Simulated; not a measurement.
## KBr: a failed or faulty run and its cure

System: KBr (Fm-3m, 2 atoms in the cell).
Method of run 1: DFT, PBEsol, plane waves, PAW, Ueff = 20 eV on K p, no spin polarisation.

The structure derives from an entry of the Crystallography Open Database. Some settings of this run were made unusual or wrong on purpose. Text and figures count atoms from 1; the logs count them from 0 in places.

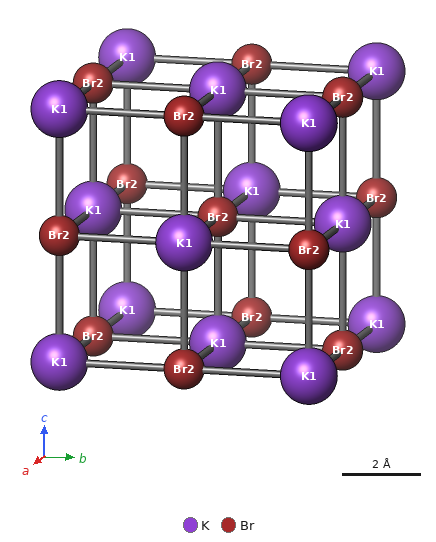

Fig. 1: The starting structure (ball-and-stick view of the cell 4 times as large as that of the calculation, set on its symmetry axes, seen slightly off an axis; atoms are numbered from 1 in the order of the input). Near neighbours in the crystal (not all of them lie inside the picture): K has 6 Br at 3.34 Å; Br has 6 K at 3.34 Å.

### The input, run 1
```yaml
crystal:
  lattice:
    - [0.0, 3.3434260326, 3.3434260326]
    - [3.3434260326, 0.0, 3.3434260326]
    - [3.3434260326, 3.3434260326, 0.0]
  atoms:
    - { symbol: K, position: [0.0, 0.0, 0.0] }
    - { symbol: Br, position: [0.5, 0.5, 0.5] }
kpoints:
  mp_grid: { grid: [7, 7, 7] }
scf:
  occupations: { method: fermi_dirac, width: 0.02 }
  max_iter: 80
hamiltonian:
  xc: pbesol
  pseudopotentials: { kind: paw }
  hubbard: { sites: [{ species: K, l: p, u_eff: 20.0 }] }
output:
  forces: true
  stress: true
  efg: { contact_densities: true }
relax:
  f_tol: 0.005
  max_steps: 80
  cell: {}
```

Launched with:
```bash
dft run input.yaml --threads 1 --pin off --max-ram 2048MiB --backend cpu --events-out ev --progress --plain --runs-dir out
```

Hardware: 1 thread of Arm Neoverse V1, 24 GiB of memory available, shared host.

### Output, shortened to warnings, some set-up lines, iterations and results (run 1)
```
Basis set: ecut = 420 eV, 1459 PW (Γ), exchange–correlation on 64×64×64 points (8 copies of the dense FFT grid, shifted against one another)
Symmetry: 48 space group operations
k-points: 20 of 343
Initial density: superposition of atomic densities (chi_scale 0.1, normalization cell, long waves kept (reshape's long-wave potential 0.00 eV rms))
[...]
SCF iter   1: F=—  HF=-4252.602086 eV  |F-HF|=—  |Δ(HF+E_count)|=         —  Δρ=2.46e-2  dr2=7.34e-1  ethr=3.10e-3  ⟨swp⟩=8.1  Hψ=1818  notcnv=0
SCF iter   2: F=—  HF=-4252.382159 eV  |F-HF|=—  |Δ(HF+E_count)|=   2.20e-1  Δρ=6.71e-3  dr2=6.25e-2  ethr=3.10e-3  ⟨swp⟩=2.4  Hψ=650  notcnv=0
SCF iter   3: F=—  HF=-4252.423417 eV  |F-HF|=—  |Δ(HF+E_count)|=   4.13e-2  Δρ=2.32e-3  dr2=3.82e-3  ethr=3.91e-4  ⟨swp⟩=2.5  Hψ=470  notcnv=0
SCF iter   4: F=—  HF=-4252.431872 eV  |F-HF|=—  |Δ(HF+E_count)|=   8.45e-3  Δρ=3.32e-4  dr2=1.83e-4  ethr=2.39e-5  ⟨swp⟩=4.0  Hψ=546  notcnv=0  defer=1
SCF iter   5: F=—  HF=-4252.431850 eV  |F-HF|=—  |Δ(HF+E_count)|=   2.21e-5  Δρ=9.36e-5  dr2=4.15e-6  ethr=1.15e-6  ⟨swp⟩=2.0  Hψ=327  notcnv=0
[... 106 lines ...]
SCF iter   3: F=—  HF=-4253.004474 eV  |F-HF|=—  |Δ(HF+E_count)|=   8.31e-6  Δρ=1.45e-6  dr2=6.68e-9  ethr=3.11e-10  ⟨swp⟩=2.5  Hψ=399  notcnv=0
SCF iter   4: F=—  HF=-4253.004474 eV  |F-HF|=—  |Δ(HF+E_count)|=   3.02e-8  Δρ=3.26e-7  dr2=4.27e-11  ethr=4.18e-11  ⟨swp⟩=2.0  Hψ=320  notcnv=0
SCF iter   5: F=-4253.004474 eV  HF=-4253.004474 eV  |F-HF|=3.73e-11  |Δ(HF+E_count)|=   1.73e-9  Δρ=4.28e-8  dr2=9.13e-13  ethr=1.00e-12  ⟨swp⟩=7.0  Hψ=1147  notcnv=0
SCF 15 converged in 5 iterations: F = -4253.004474 eV  dr2 = 9.13e-13
relax step  15: F+E_penalty+E_count = -4253.00447376 eV  Δ(F+E_penalty+E_count) = -2.153e-4 eV  max|allowed force component| = 1.113e-30 eV/Å  Δτ_max = 0.0000 Å  P = -0.000 …
basis re-selected at this cell: Δ(F+E_penalty+E_count) = -2.153e-4 eV, ΔP = -0.002 GPa vs the last step (what re-selecting the basis moved, of the pressure what is left beyond the Pulay correction that the steps carried, after the strain that the cell walked since its last selection, with what the …
SCF converged after 5 iterations
Free energy (F): -4253.004474 eV
Harris-Foulkes:  -4253.004474 eV  (|F-HF|=3.73e-11)
Internal energy: -4253.004474 eV  (E = F + TS)
E sigma→0 (E₀):  -4253.004474 eV
Fermi energy:    -0.581219 eV
--- Per-component energies (eV) ---
  E_band       = -204.139728
  E_kinetic    = 387.042304
  E_local      = -1218.020958  (includes V_loc(G=0)·N_el)
  E_nonlocal   = 84.507864
  E_hartree    = 424.670726
  E_xc         = -394.759115
  E_vxc        = -266.939280  (∫ρ·V_xc dr)
  E_hubbard    = 0.784080  (on-site DFT+U / exact-exchange correction)
  E_vhub       = 0.773556  (the Hubbard potential's part of the band-sum identity)
  E_paw        = -2964.531354  (= ΣΔE_a)
  E_vpaw       = -40.844673  (= ΣTr[D̂ρ^β])
  E_aug_tail   = -0.000003  (compensation charges beyond the density's cutoff)
  E_ewald      = -572.898174
  E_core_change = 0.200155  (= ΣΔE_core)
  E_smearing   = -0.000000  (= −TS)
  E_closure    = -0.000000  (closes the sum)
  Σ components = -4253.004474   (vs F -4253.004474, Δ=0.00e0)
--- Forces (eV/Å), atoms counted from 1 ---
  atom   1  K     -0.00000000     0.00000000    -0.00000000
  atom   2  Br     0.00000000    -0.00000000     0.00000000
  max |Σ_I F_I| component: 1.72e-30 eV/Å
--- Stress (GPa, compression-positive) ---
       -0.000313      -0.000000      -0.000000
       -0.000000      -0.000313      -0.000000
       -0.000000      -0.000000      -0.000313
  P = ⅓ Tr σ = -0.0003 GPa (-0.003 kbar)
--- PAW observables at the nuclei: V_zz in 10²¹ V/m², potentials from the cell's mean, atoms counted from 1 ---
  atom   1  K  V_zz =    +0.000000   η = 0.0000   by run symmetry: forbidden
            electrostatic potential = -2055.106863 V   contact ρ = 34664.285624 e/Å³
  atom   2  Br V_zz =    +0.000000   η = 0.0000   by run symmetry: forbidden
            electrostatic potential = -4901.940911 V   contact ρ = 292717.379603 e/Å³
Occupation matrices written to [file]
--- Relaxed structure (12 steps of the walk, 12 accepted, 3 SCFs on fresh bases) ---
[...]
```

**What should be changed in this input?**

A setting was made wrong on purpose: an enormous or negative U (`hamiltonian.hubbard`). Such a U lies far outside the physical range. The program still converged; that alone doesn't make its numbers results for the intended system.

A run of the same system that converges differs from this input as follows (lines with − go, lines with + come):
```diff
-  max_iter: 80
-  hubbard: { sites: [{ species: K, l: p, u_eff: 20.0 }] }
```

### Output, shortened to warnings, some set-up lines, iterations and results (run 2)
```
Basis set: ecut = 420 eV, 1459 PW (Γ), exchange–correlation on 64×64×64 points (8 copies of the dense FFT grid, shifted against one another)
Symmetry: 48 space group operations
k-points: 20 of 343
Initial density: superposition of atomic densities (neutral atoms: chi_scale 0, normalization atom), corrected by the library's trained network
[...]
SCF iter   1: F=—  HF=-4255.973166 eV  |F-HF|=—  |Δ(HF+E_count)|=         —  Δρ=1.87e-3  dr2=2.64e-3  ethr=1.77e-3  ⟨swp⟩=7.2  Hψ=1683  notcnv=0
SCF iter   2: F=—  HF=-4255.972072 eV  |F-HF|=—  |Δ(HF+E_count)|=   1.09e-3  Δρ=7.40e-4  dr2=2.24e-4  ethr=1.65e-5  ⟨swp⟩=2.4  Hψ=623  notcnv=0
SCF iter   3: F=—  HF=-4255.972072 eV  |F-HF|=—  |Δ(HF+E_count)|=   5.46e-8  Δρ=2.01e-4  dr2=1.22e-5  ethr=1.40e-6  ⟨swp⟩=2.0  Hψ=368  notcnv=0
SCF iter   4: F=—  HF=-4255.972078 eV  |F-HF|=—  |Δ(HF+E_count)|=   6.07e-6  Δρ=8.93e-6  dr2=1.08e-7  ethr=7.61e-8  ⟨swp⟩=1.9  Hψ=373  notcnv=0
SCF iter   5: F=-4255.972078 eV  HF=-4255.972078 eV  |F-HF|=3.56e-8  |Δ(HF+E_count)|=   2.09e-8  Δρ=6.47e-6  dr2=4.36e-8  ethr=6.77e-10  ⟨swp⟩=2.0  Hψ=381  notcnv=0
[... 24 lines ...]
SCF iter   3: F=—  HF=-4255.984212 eV  |F-HF|=—  |Δ(HF+E_count)|=   1.52e-7  Δρ=1.49e-6  dr2=2.61e-9  ethr=1.74e-10  ⟨swp⟩=2.0  Hψ=380  notcnv=0
SCF iter   4: F=—  HF=-4255.984212 eV  |F-HF|=—  |Δ(HF+E_count)|=  8.75e-10  Δρ=3.86e-7  dr2=3.66e-11  ethr=1.63e-11  ⟨swp⟩=2.0  Hψ=300  notcnv=0
SCF iter   5: F=-4255.984212 eV  HF=-4255.984212 eV  |F-HF|=1.82e-12  |Δ(HF+E_count)|=  6.18e-11  Δρ=8.43e-8  dr2=3.83e-12  ethr=1.00e-12  ⟨swp⟩=6.0  Hψ=1045  notcnv=0
SCF 5 converged in 5 iterations: F = -4255.984212 eV  dr2 = 3.83e-12
relax step   5: F+E_penalty+E_count = -4255.98421166 eV  Δ(F+E_penalty+E_count) = +2.397e-4 eV  max|allowed force component| = 1.331e-30 eV/Å  Δτ_max = 0.0000 Å  P = -0.004 …
basis re-selected at this cell: Δ(F+E_penalty+E_count) = +2.397e-4 eV, ΔP = +0.001 GPa vs the last step (what re-selecting the basis moved, of the pressure what is left beyond the Pulay correction that the steps carried, after the strain that the cell walked since its last selection, with what the …
SCF converged after 5 iterations
Free energy (F): -4255.984212 eV
Harris-Foulkes:  -4255.984212 eV  (|F-HF|=1.82e-12)
Internal energy: -4255.984212 eV  (E = F + TS)
E sigma→0 (E₀):  -4255.984212 eV
Fermi energy:    3.313718 eV
--- Per-component energies (eV) ---
  E_band       = -131.504762
  E_kinetic    = 388.073233
  E_local      = -829.807624  (includes V_loc(G=0)·N_el)
  E_nonlocal   = 84.051439
  E_hartree    = 267.802444
  E_xc         = -395.796134
  E_vxc        = -268.495554  (∫ρ·V_xc dr)
  E_paw        = -2964.543403  (= ΣΔE_a)
  E_vpaw       = -40.931108  (= ΣTr[D̂ρ^β])
  E_aug_tail   = -0.000004  (compensation charges beyond the density's cutoff)
  E_ewald      = -805.964317
  E_core_change = 0.200155  (= ΣΔE_core)
  E_smearing   = -0.000000  (= −TS)
  E_closure    = 0.000000  (closes the sum)
  Σ components = -4255.984212   (vs F -4255.984212, Δ=0.00e0)
--- Forces (eV/Å), atoms counted from 1 ---
  atom   1  K     -0.00000000     0.00000000     0.00000000
  atom   2  Br     0.00000000    -0.00000000     0.00000000
  max |Σ_I F_I| component: 1.66e-30 eV/Å
--- Stress (GPa, compression-positive) ---
       -0.004408      -0.000000      -0.000000
       -0.000000      -0.004408       0.000000
       -0.000000       0.000000      -0.004408
  P = ⅓ Tr σ = -0.0044 GPa (-0.044 kbar)
--- PAW observables at the nuclei: V_zz in 10²¹ V/m², potentials from the cell's mean, atoms counted from 1 ---
  atom   1  K  V_zz =    +0.000000   η = 0.0000   by run symmetry: forbidden
            electrostatic potential = -2062.835477 V   contact ρ = 34665.598888 e/Å³
  atom   2  Br V_zz =    -0.000000   η = 0.0000   by run symmetry: forbidden
            electrostatic potential = -4904.754667 V   contact ρ = 292707.213037 e/Å³
--- Relaxed structure (4 steps of the walk, 4 accepted, 1 SCFs on fresh bases) ---
  F+E_penalty+E_count = -4255.98421166 eV   max|allowed force component| = 1.331e-30 eV/Å   (the final SCF, on the basis selected at the relaxed cell)
  cell:  # Å, volume = 70.2864 Å³
[...]
```

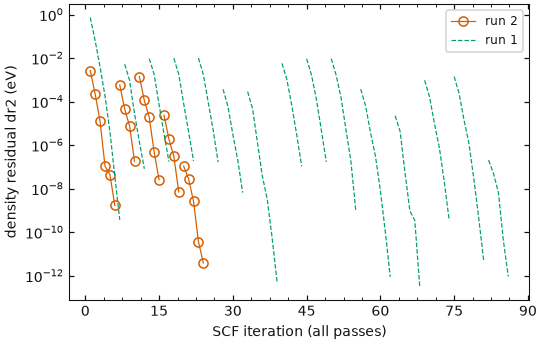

Fig. 2: Convergence of the two runs: density residual dr2 against the SCF iteration. A break in a curve parts two SCF passes. Run 2 takes 24 iterations in all, and run 1 takes 86.

### The two runs side by side

| quantity | run 1 | run 2 |
| --- | --- | --- |
| outcome | converged | converged |
| free energy per atom (eV) | −2126.5022 | −2127.9921 |
| pressure (GPa) | 0.00 | 0.00 |
| volume per atom (Å³) | 97.85 | 35.14 |
| largest force (eV/Å) | 0.000 | 0.000 |
| SCF iterations | 86 | 24 |
| irreducible k-points | 20 | 20 |
| wall time (shared host) | 32 s | 6.9 s |

The total energies belong to different models, so their difference says nothing on which is more stable or more accurate. The volume per atom goes from 97.85 to 35.14 Å³. The SCF takes 24 iterations over all geometry steps against 86. On the same kind of shared host run 2 took about 0.22 times as long. The two runs start from different initial densities, which also moves the count.
